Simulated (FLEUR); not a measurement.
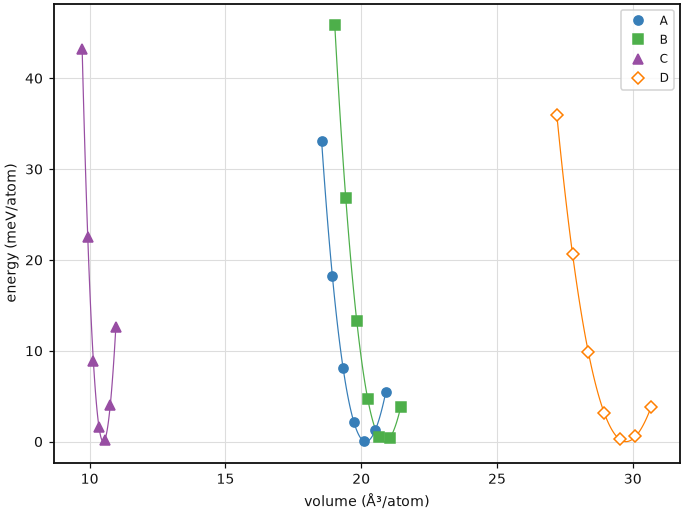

The picture above shows the energy against volume, with one curve for each compound, for CdSe, GaP, SiC and ZnS (all in space group F-43m (No. 216)). The labels are replaced by letters.

Calculation (FLEUR MaX-R8.1 (later development tree)): all-electron LAPW DFT, no spin polarisation; energies at scaled volumes of the given cell, shape and fractions fixed, counted from the fit's minimum, third-order Birch-Murnaghan fit. Level: PBE.

- occupations: Fermi–Dirac
- smearing width: 0.05 eV
- potentials: all electron

Which letter stands for which compound?

Answer. A: ZnS; B: GaP; C: SiC; D: CdSe.
